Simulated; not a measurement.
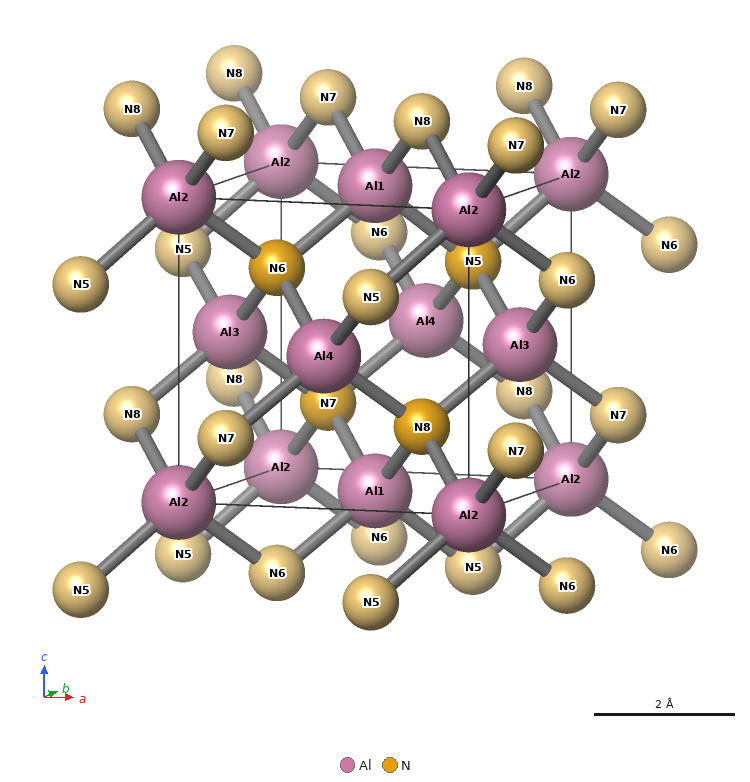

The input geometry of the first run (ball-and-stick view of the cell of the calculation, seen slightly off an axis; neighbours outside the cell are drawn fainter; atoms are numbered from 1 in the order of the input). Near neighbours in the crystal (not all of them lie inside the picture): Al has 4 N at 1.86 to 1.95 Å; N has 4 Al at 1.86 to 1.95 Å.

# AlN: a failed or faulty run and its cure

System: AlN (8 atoms in the cell).
Method of the first run: DFT, PBE, plane waves, PAW.

The structure derives from a Materials Project entry. Text and figures count atoms from 1; the logs count them from 0 in places.

Input, the first run:
```yaml
crystal:
  lattice:
    - [4.4031742011, 0.0, 0.0]
    - [0.0, -4.4031742011, 0.0]
    - [0.0, 0.0, -4.4031742011]
  atoms:
    - { symbol: Al, position: [0.5, 0.5, 1.0] }
    - { symbol: Al, position: [0.0, 0.0, 1.0] }
    - { symbol: Al, position: [0.0, 0.5, 0.5] }
    - { symbol: Al, position: [0.5, 0.0, 0.5] }
    - { symbol: "N", position: [0.75, 0.75, 0.7329668333] }
    - { symbol: "N", position: [0.25, 0.25, 0.75] }
    - { symbol: "N", position: [0.25, 0.75, 0.25] }
    - { symbol: "N", position: [0.75, 0.25, 0.25] }
basis:
  ecutwfc: 420
kpoints:
  mp_grid: { grid: [6, 6, 6] }
hamiltonian:
  xc: pbe
scf:
  occupations: { method: gaussian, width: 0.05 }
  max_iter: 100
output:
  forces: true
  eigenvalues: true
  stress: true
magnetization:
  spin_polarized: 2.5
```

Command:
```bash
dft run input.yaml --threads 1 --pin off --max-ram 2560MiB --backend cpu --events-out ev --progress --plain --runs-dir out
```

Hardware: 1 thread of AMD EPYC (Zen 3), 32 GiB of memory available, shared host.

Output (the first run):
```
Error: YAML parse error: error: line 29 column 19: invalid boolean (strict mode expects true/false)
  --> <input>:29:19
   |
27 |   stress: true
28 | magnetization:
29 |   spin_polarized: 2.5
   |                   ^ invalid boolean (strict mode expects true/false)
```

Question: Diagnose this run and give a change of the input that cures it.

Answer: This input holds a deliberate fault: a value of the wrong type (`magnetization.spin_polarized`). The program refused the input: “YAML parse error: error: line 29 column 19: invalid boolean (strict mode expects true/false) --> <input>:29:19 | 27 | stress: true 28 | magnetization: 29 | spin_polarized: 2.5 | ^ invalid boolean (strict mode expects true/false)”

A run of the same system that converges differs from this input as follows (lines with − go, lines with + come):
```diff
-  max_iter: 100
-magnetization:
-  spin_polarized: 2.5
```

Output, shortened to warnings, some set-up lines, iterations and results (the second run):
```
Basis set: ecut = 420 eV, 1743 PW (Γ), exchange–correlation on 60×60×60 points (8 copies of the dense FFT grid, shifted against one another)
Symmetry: 4 space group operations
k-points: 52 of 216 (time reversal used)
Initial density: superposition of atomic densities (neutral atoms: chi_scale 0, normalization atom), corrected by the library's trained network
[...]
SCF iter   1: F=—  HF=-3696.790726 eV  |F-HF|=—  |Δ(HF+E_count)|=         —  Δρ=7.11e-4  dr2=1.66e-4  ethr=1.77e-3  ⟨swp⟩=7.4  Hψ=7091  notcnv=0
SCF iter   2: F=—  HF=-3696.791033 eV  |F-HF|=—  |Δ(HF+E_count)|=   3.07e-4  Δρ=3.78e-4  dr2=5.93e-5  ethr=5.19e-7  ⟨swp⟩=2.1  Hψ=2476  notcnv=0  defer=1
SCF iter   3: F=—  HF=-3696.791410 eV  |F-HF|=—  |Δ(HF+E_count)|=   3.77e-4  Δρ=9.96e-5  dr2=5.12e-6  ethr=1.85e-7  ⟨swp⟩=2.0  Hψ=1717  notcnv=0
SCF iter   4: F=—  HF=-3696.791409 eV  |F-HF|=—  |Δ(HF+E_count)|=   5.70e-7  Δρ=2.49e-5  dr2=4.66e-7  ethr=1.60e-8  ⟨swp⟩=2.0  Hψ=1730  notcnv=0
SCF iter   5: F=-3696.791409 eV  HF=-3696.791409 eV  |F-HF|=3.75e-9  |Δ(HF+E_count)|=   1.69e-9  Δρ=1.15e-5  dr2=9.79e-8  ethr=1.46e-9  ⟨swp⟩=2.0  Hψ=1664  notcnv=0
SCF iter   6: F=-3696.791409 eV  HF=-3696.791409 eV  |F-HF|=1.01e-8  |Δ(HF+E_count)|=   2.41e-8  Δρ=4.13e-6  dr2=1.32e-8  ethr=3.06e-10  ⟨swp⟩=5.3  Hψ=4741  notcnv=0
SCF 1 converged in 6 iterations: F = -3696.791409 eV  dr2 = 1.32e-8
SCF converged after 6 iterations
Free energy (F): -3696.791409 eV
Harris-Foulkes:  -3696.791409 eV  (|F-HF|=1.01e-8)
Internal energy: -3696.791409 eV  (E = F + TS)
E sigma→0 (E₀):  -3696.791409 eV
Fermi energy:    8.401300 eV
--- Per-component energies (eV) ---
  E_band       = 54.966977
  E_kinetic    = 633.861801
  E_local      = -900.526601  (includes V_loc(G=0)·N_el)
  E_nonlocal   = 221.259009
  E_hartree    = 311.616923
  E_xc         = -406.185300
  E_vxc        = -430.330769  (∫ρ·V_xc dr)
  E_paw        = -2380.152185  (= ΣΔE_a)
  E_vpaw       = -92.530424  (= ΣTr[D̂ρ^β])
  E_aug_tail   = 0.000388  (compensation charges beyond the density's cutoff)
  E_ewald      = -1176.665445
  E_smearing   = -0.000000  (= −TS)
  E_closure    = 0.000000  (closes the sum)
  Σ components = -3696.791409   (vs F -3696.791409, Δ=0.00e0)
--- Forces (eV/Å), atoms counted from 1 ---
  atom   1  Al     0.12652802    -0.12652802     0.23291922
  atom   2  Al    -0.12652802     0.12652802     0.23291922
  atom   3  Al     0.18589028     0.18589028     0.27675733
  atom   4  Al    -0.18589028    -0.18589028     0.27675733
  atom   5  N     -0.00000000     0.00000000    -1.39759150
  atom   6  N     -0.00000000     0.00000000    -0.04138588
  atom   7  N     -0.00000000     0.00000000     0.20982051
  atom   8  N      0.00000000     0.00000000     0.20982051
  max |Σ_I F_I| component: 1.67e-5 eV/Å
--- Stress (GPa, compression-positive) ---
        0.286407       1.134131       0.000000
        1.134131       0.286407      -0.000000
        0.000000      -0.000000      -0.027416
  P = ⅓ Tr σ = 0.1818 GPa (1.818 kbar)
```

The two runs side by side:

| quantity | the first run | the second run |
| --- | --- | --- |
| outcome | refused | converged |
| free energy per atom (eV) | – | −462.0989 |
| gap on the mesh (eV) | – | 3.26 |
| pressure (GPa) | – | 0.18 |
| volume per atom (Å³) | – | 10.67 |
| largest force (eV/Å) | – | 1.398 |
| SCF iterations | – | 6 |
| irreducible k-points | – | 52 |
| plane waves at Γ | – | 1743 |
